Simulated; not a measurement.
System: SiNi₃, space group Pm-3m (No. 221).

The given structure:
```xyz
4
Lattice="3.5063 0.0000 0.0000 0.0000 3.5063 0.0000 0.0000 0.0000 3.5063" Properties=species:S:1:pos:R:3 pbc="T T T"
Si    0.0000    0.0000    0.0000
Ni    0.0000    1.7531    1.7531
Ni    1.7531    0.0000    1.7531
Ni    1.7531    1.7531    0.0000
```

Computed with an electronic-structure code: all atoms of one element of a crystal moved along a line, all else fixed, by plane-wave density functional theory with PAW datasets, free energies less that of the undisturbed cell; scalar-relativistic. Level: PBE, no spin polarisation.

| setting | value |
| --- | --- |
| wave cutoff | 420 eV |
| k mesh | 14×14×14 |
| occupations | Gaussian |
| smearing width | 0.15 eV |
| k shift | (0, 0, 0) (mesh steps) |
| start | relaxed |
| moved element | Ni |
| direction | (0, 1, 0) (Cartesian unit vector) |

The points at displacement −0.375, −0.125, 0.25 and 0.5 follow from computed ones by symmetry.

Describe the result: the energy change against displacement. The displacement takes the values −0.5000, −0.3750, −0.2500, −0.1250, 0.0000, 0.0625, 0.1250, 0.1875, 0.2500, 0.3125, 0.3750, 0.4375, 0.5000 Å.

The energy rises on both sides of the starting structure, which is therefore the lowest of these points. The energy change is 0.8021 eV/cell at displacement −0.5000 Å and 0.8021 eV/cell at 0.5000 Å; the lowest computed point is at displacement 0.0000 Å (0.0000 eV/cell), in a single well. The harmonic force constant k (E = k x²/2 near the start) is 5.11 eV/Å².

```json
{"displacement (Å)": "-0.5000", "energy change (eV/cell)": "0.8021"}
{"displacement (Å)": "-0.3750", "energy change (eV/cell)": "0.4146"}
{"displacement (Å)": "-0.2500", "energy change (eV/cell)": "0.1712"}
{"displacement (Å)": "-0.1250", "energy change (eV/cell)": "0.0407"}
{"displacement (Å)": "0.0000", "energy change (eV/cell)": "0.0000"}
{"displacement (Å)": "0.0625", "energy change (eV/cell)": "0.0100"}
{"displacement (Å)": "0.1250", "energy change (eV/cell)": "0.0407"}
{"displacement (Å)": "0.1875", "energy change (eV/cell)": "0.0935"}
{"displacement (Å)": "0.2500", "energy change (eV/cell)": "0.1712"}
{"displacement (Å)": "0.3125", "energy change (eV/cell)": "0.2769"}
{"displacement (Å)": "0.3750", "energy change (eV/cell)": "0.4146"}
{"displacement (Å)": "0.4375", "energy change (eV/cell)": "0.5882"}
{"displacement (Å)": "0.5000", "energy change (eV/cell)": "0.8021"}
```

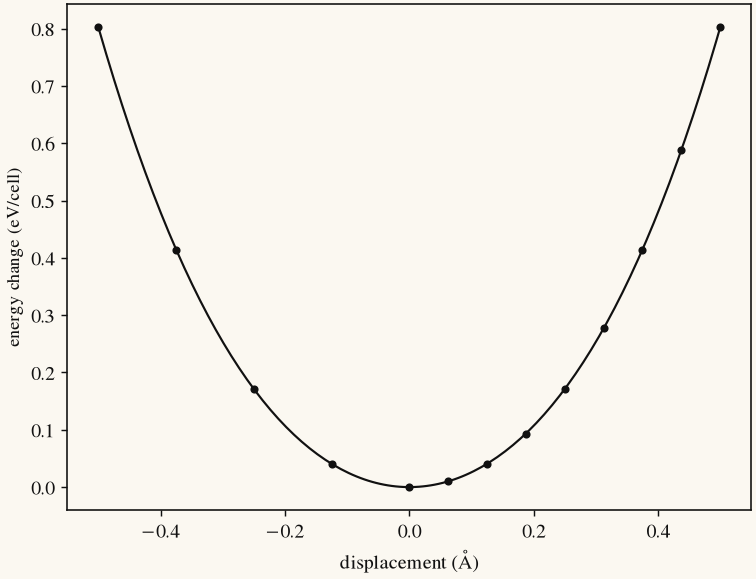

Keep in mind: no spin polarisation, a magnetic state may lie lower.

Time and hardware: 9 of the runs behind this (PBE single point; inputs of 4 atoms) needed 13 to 43 s of wall time each (median 33 s), on one thread of Intel Xeon Platinum 8259CL (Skylake/Cascade Lake). Launch command: `dft run input.yaml --threads 1 --pin off --max-ram 2560MiB --backend cpu --events-out ev --progress --plain --runs-dir out`. The hosts were shared, so the times are rough. The program was a development build.
